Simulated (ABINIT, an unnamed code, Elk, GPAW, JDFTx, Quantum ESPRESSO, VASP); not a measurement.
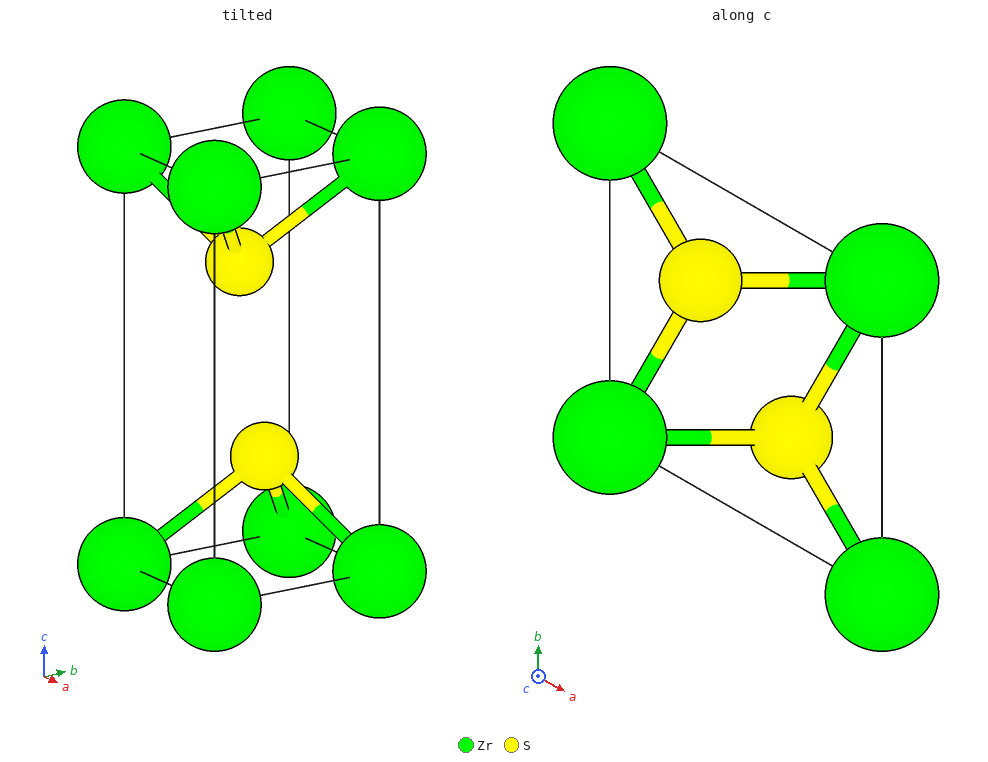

ZrS₂, cadmium iodide (CdI₂, 1T) type, space group P-3m1 (No. 164), a = 3.691 Å, b = 3.691 Å, c = 6.041 Å, α = 90.00°, β = 90.00°, γ = 120.00° (23.76 Å³/atom). Drawn in the ball-and-stick manner and seen slightly off an axis and along the c axis. The conventional unit cell is drawn as a box. The cell is a structure listed in the Materials Project.

The cell was scaled uniformly, at fixed shape and fractional positions, in eight programs or potential sets. Alike in all runs: functional PBE; k mesh 8 × 8 × 5 on the run's cell of 3 atoms; occupations fermi-dirac, width 0.05 eV; no spin polarisation; no spin-orbit coupling.

Energies from the unnamed code (unnamed-code PAW soft_1):

| volume (Å³/atom) | E − E(lowest point) (meV/atom) |
| --- | --- |
| 22.337 | 30.99 |
| 22.813 | 14.36 |
| 23.288 | 4.24 |
| 23.763 | 0.00 |
| 24.238 | 1.09 |
| 24.714 | 6.99 |
| 25.189 | 17.24 |

### Fit a third-order Birch-Murnaghan equation of state to these points.

V0 = 23.90 Å³/atom, B0 = 87.6 GPa and B0′ = 4.1. V0 lies 0.6 % above the volume of the cell as given.

The same fit in all programs:

| program | V0 (Å³/atom) | B0 (GPa) | B0′ |
| --- | --- | --- | --- |
| unnamed code (unnamed-code PAW soft_1) | 23.90 | 87.6 | 4.1 |
| Quantum ESPRESSO (SSSP 1.3 efficiency) | 23.87 | 87.6 | 4.1 |
| Elk (all-electron) | ? | ? | ? |
| unnamed-code LAPW (all-electron) | 23.90 | 87.5 | 4.1 |
| ABINIT (JTH PAW PBE v2.0) | 23.88 | 87.5 | 4.0 |
| JDFTx (PseudoDojo 0.5 standard) | 23.91 | 87.5 | 4.1 |
| GPAW (PAW data 1.2.1) | 23.84 | 87.9 | 4.1 |
| VASP (PBE potentials, release 64 Zr_sv, S) | 23.90 | 87.6 | 4.1 |

### What does Elk (all-electron) give?

V0 = 23.90 Å³/atom, B0 = 87.6 GPa and B0′ = 4.1. The other rows span 23.84 to 23.91 Å³/atom and 87.5 to 87.9 GPa.

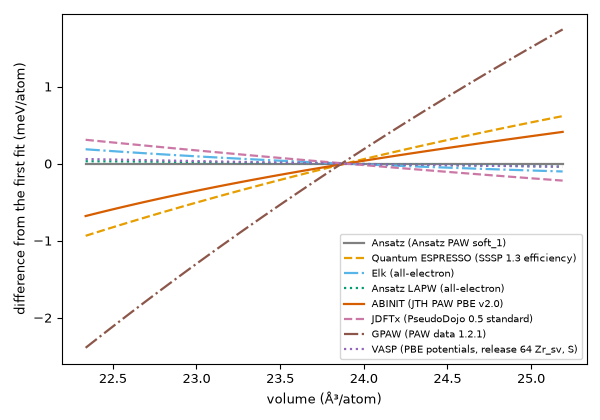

Each fitted curve, counted from its own minimum, less that of the unnamed code (unnamed-code PAW soft_1). With one functional throughout, the spread comes from potentials, basis sets and numerical settings; B0′ is uncertain by a few tenths over so narrow a range.

Caveat: the cell was scaled at fixed shape and fractional positions, which overstates the stiffness of a crystal with free parameters, most of all of layers and chains; GGAs such as PBE, without a dispersion term, bind van der Waals layers too weakly, while LDA tends to overbind them.

Wall time of the runs with 3 atoms in the input, where recorded: PBE equation of state in the unnamed code (2 runs), 17 s to 2.3 min each on 1 to 2 threads. They ran on various Arm Neoverse and Intel Xeon processors. The hosts were shared with other jobs. The unnamed code was a development build.
